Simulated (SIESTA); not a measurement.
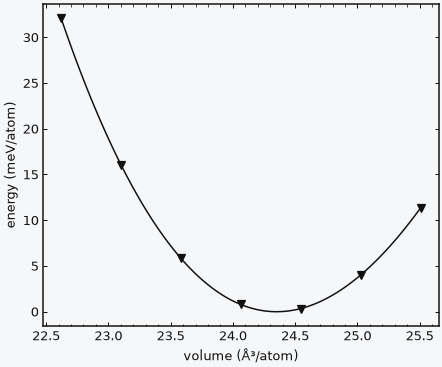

The plot gives the computed energy against volume for SnS₂, space group P6_3mc (No. 186).

The given structure:
```
Sn S
1.0
     3.67585    0.00000    0.00000
    -1.83792    3.18338    0.00000
     0.00000    0.00000   12.33895
Sn S
2 4
Direct
  0.66667 0.33333 0.12501
  0.33333 0.66667 0.62501
  0.00000 0.00000 0.50659
  0.00000 0.00000 0.00659
  0.33333 0.66667 0.24340
  0.66667 0.33333 0.74340
```

Method: DFT in numerical atomic orbitals with pseudopotentials, no spin polarisation; energies at scaled volumes of the given cell, shape and fractions fixed, counted from the fit's minimum, third-order Birch-Murnaghan fit (SIESTA 5.4.2). Level: PBEsol.

| setting | value |
| --- | --- |
| k mesh | 8×8×3 |
| occupations | Fermi–Dirac |
| smearing width | 0.05 eV |
| potentials | PseudoDojo 0.4 standard, converted to PSML, two zetas on semicore shells |
| program settings | basis DZP, mesh cutoff 500 Ry |

This calculation gives: equilibrium volume 24.35 Å³/atom and bulk modulus 72.5 GPa.

Now the level changes from PBEsol to LDA. The second calculation uses k mesh 6×6×2. What happens?

The equilibrium volume falls from 24.35 to 23.79 Å³/atom (−2.3 %) and the bulk modulus rises from 72.5 to 77.0 GPa (+6.2 %).

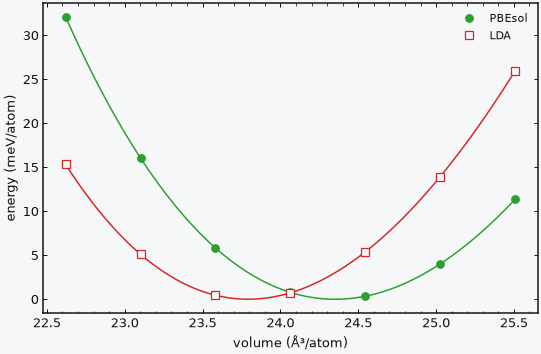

The two results together.

For both, limits of the calculation: mulliken charges of long orbitals; shape and atomic fractions are frozen while scaling, which makes layered, chain and framework solids too stiff.

V0 and the bulk modulus come from third-order Birch–Murnaghan fits.

Wall times with 6 atoms in the input: PBEsol single point (7 runs), 90 s to 1.7 min each; LDA single point (7 runs), 2 to 2.3 min each; PBEsol equation of state, 11 min; LDA equation of state, 15 min. They ran on one thread of Intel Xeon Platinum 8259CL (Skylake/Cascade Lake) or Intel Xeon at 2.5 GHz (Skylake/Cascade Lake). The times give a sense of scale, and aren't a controlled comparison. The hosts were shared, so the times are rough.
